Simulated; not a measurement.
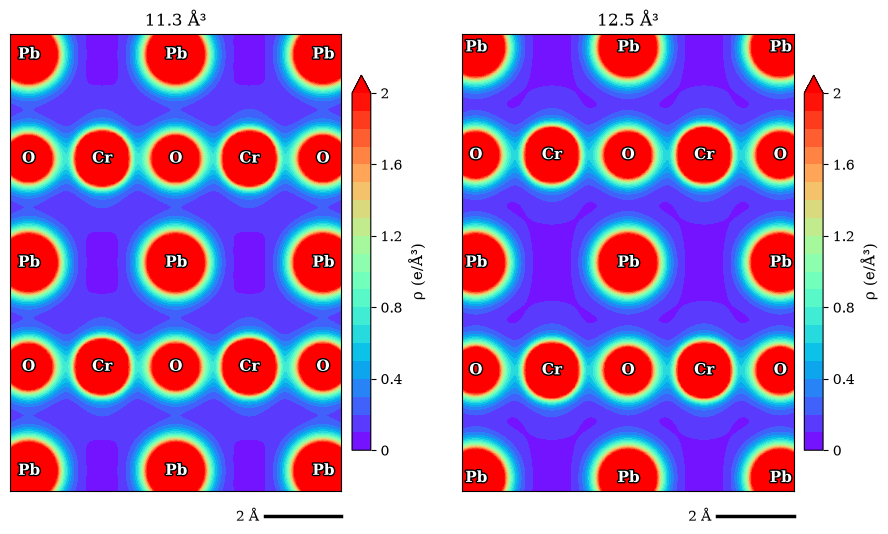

CrPbO3. The valence charge density (pseudo) of cells scaled evenly to different volumes (given per atom above each panel), on the (110) plane of each (indices in the axes of the cell below), at one length scale and on one colour scale.

A structure from a database of computed crystals, not necessarily the ambient phase; spin-polarised.

These are results of an electronic-structure code, Kohn-Sham DFT of a periodic cell, PBEsol, built-in PAW, not measurements.

The largest cell:

```yaml
crystal:
  lattice:
    - [3.96860, 0.00000, 0.00000]
    - [0.00000, 3.96860, 0.00000]
    - [0.00000, 0.00000, 3.96860]
  atoms:
    - { symbol: Pb, position: [0.50000, 0.50000, 0.50000] }
    - { symbol: Cr, position: [0.00000, 0.00000, 0.00000] }
    - { symbol: O, position: [0.50000, 0.00000, 0.00000] }
    - { symbol: O, position: [0.00000, 0.50000, 0.00000] }
    - { symbol: O, position: [0.00000, 0.00000, 0.50000] }
```

| volume (Å³/atom) | Cr–O contact in the plane (Å) | ρ at its midpoint (e/Å³) | pressure (GPa) | largest moment (μB) | 
| --- | --- | --- | --- | --- |
| 11.30 | 1.919 | 0.720 | −1.6 | 1.65 | 
| 12.02 | 1.959 | ? | ? | ? | 
| 12.50 | 1.984 | 0.619 | −16.8 | 1.75 | 

What values belong in the row with question marks?

Answer. Over the known rows ln ρ falls by 2.33 per Å of Cr–O distance (the line through the two), which gives 0.656 e/Å³ at 1.959 Å; the calculation gives 0.656 e/Å³. For the pressure, a straight line in volume between the neighbouring rows gives −10.7 GPa; the calculation gives −11.8, lower because pressure rises ever faster on compression. For the largest moment, a straight line in volume between the neighbouring rows gives 1.71 μB; the calculation gives 1.71.

Run times: 3 timed runs behind this (PBEsol single point; inputs of 5 atoms) needed 4.4 to 4.8 s of wall time each, on 2 threads of Arm Neoverse V1. Launch command: `dft run input.yaml --threads 2 --pin off --max-ram 5632MiB --backend cpu --events-out ev --progress --plain --runs-dir out`. The hosts were shared with other jobs. The program was a development build.
